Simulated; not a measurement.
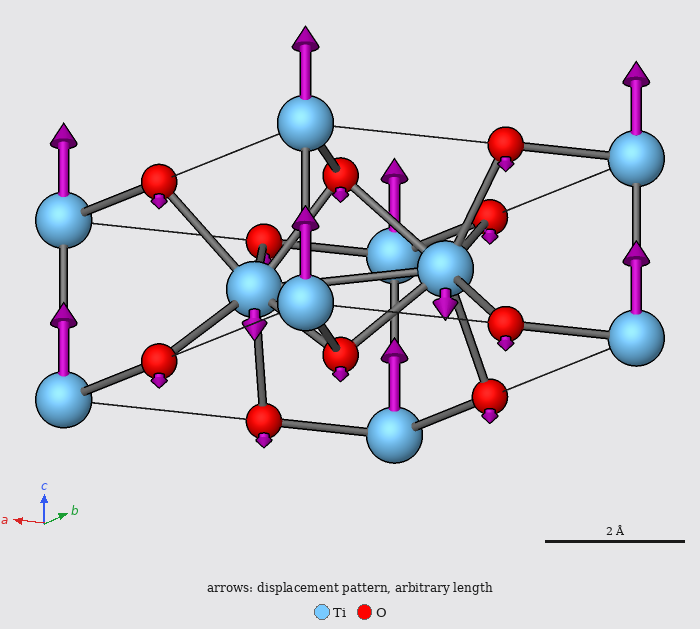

The lowest optical mode of a crystal of TiO, space group P-62m (No. 189), at the zone centre. The purple arrows are the displacements of the atoms (eigenvector over the root of the mass), of arbitrary overall length and sign. Style: ball-and-stick. Shown: the cell of the calculation, from a free direction.

Method: DFT PBEsol, scalar-relativistic, plane waves, PAW.

The input:
```yaml
crystal:
  lattice:
    - [4.958439969, 0.0, 0.0]
    - [-2.4792199845, 4.2941349763, 0.0]
    - [0.0, 0.0, 2.8359676508]
  atoms:
    - { symbol: Ti, position: [0.6666666667, 0.3333333333, 0.5] }
    - { symbol: Ti, position: [0.3333333333, 0.6666666667, 0.5] }
    - { symbol: Ti, position: [0.0, 0.0, 0.0] }
    - { symbol: O, position: [0.6052948636, 0.6052948636, 0.0] }
    - { symbol: O, position: [0.3947051364, 0.0, 0.0] }
    - { symbol: O, position: [0.0, 0.3947051364, 0.0] }
basis:
  ecutwfc: 420
kpoints:
  mp_grid: { grid: [12, 12, 16] }
hamiltonian:
  xc: pbesol
scf:
  occupations: { method: gaussian, width: 0.15 }
output:
  eigenvalues: true
phonons:
  method: fd
  supercell: [1, 1, 1]
  amplitude: 0.02
  eigenvectors: true
  dielectric: false
```

Run as
```bash
dft run input.yaml --threads 2 --pin off --max-ram 5120MiB --backend cpu --events-out ev --progress --plain --runs-dir out
```

Is this crystal at a minimum with respect to the drawn distortion?

Yes: this softest mode has a real frequency, and so have all others here. That speaks for this wave vector alone: the rest of the zone isn't judged here. This is the A₂″ mode at 253 cm⁻¹, the lowest optical level, infrared-active by symmetry. The Ti (1a) sublattice moves against the Ti (2d) and O sublattices, along c; it mainly bends the Ti–Ti, O–Ti bonds; the kinetic energy is shared as Ti 98 %, O 2 %. In this calculation the crystal has no gap, so free carriers would screen its infrared response.

Time and hardware: the PBEsol phonon run behind this took 7.4 min of wall time on 2 threads of Arm Neoverse V2, with a peak memory of 1.3 GiB. The host was shared with other jobs. The program was a development build.
